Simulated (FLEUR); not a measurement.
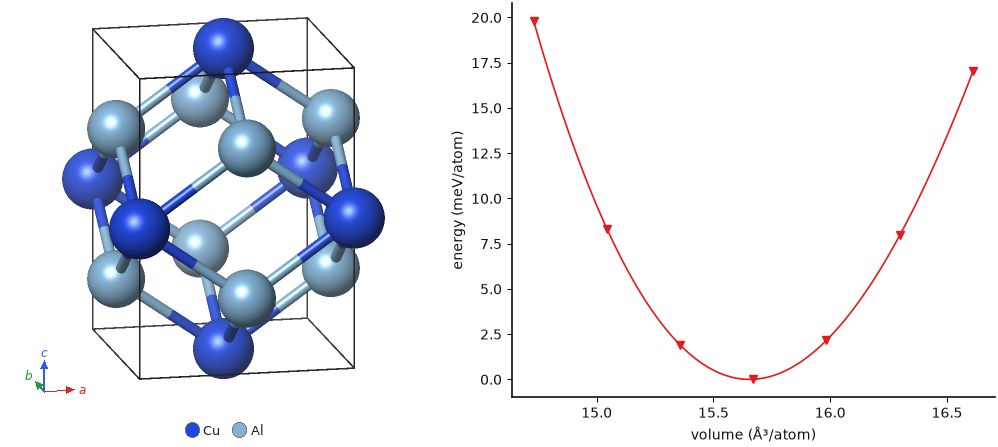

Figure. Energy against volume for Al₂Cu, space group I4/mmm (No. 139). The conventional cell is drawn beside the plot.

A third-order Birch–Murnaghan fit gives V0 = 15.65 Å³/atom, B0 = 104 GPa and B′ = 4.5. The energy is 19.78 meV/atom at volume 14.73 Å³/atom and 17.02 meV/atom at 16.61 Å³/atom; the lowest computed point is at volume 15.67 Å³/atom (0.00 meV/atom).

How it was computed, with FLEUR MaX-R8.1 (later development tree): all-electron LAPW DFT, no spin polarisation; energies at scaled volumes of the given cell, shape and fractions fixed, counted from the fit's minimum, third-order Birch-Murnaghan fit. Level: PBEsol.

```tsv
setting	value
k mesh	9×9×9
occupations	Fermi–Dirac
smearing width	0.05 eV
potentials	all electron
program settings	basis FLAPW, kmax 4.97 1/bohr
```

Cell as given: a = 4.046 Å, b = 4.046 Å, c = 4.046 Å, α = 119.77°, β = 119.77°, γ = 90.41°; 3 atoms.

Keep in mind: the atomic fractions, and in a volume scan the shape, are frozen while scaling, which makes layered, chain and framework solids too stiff.
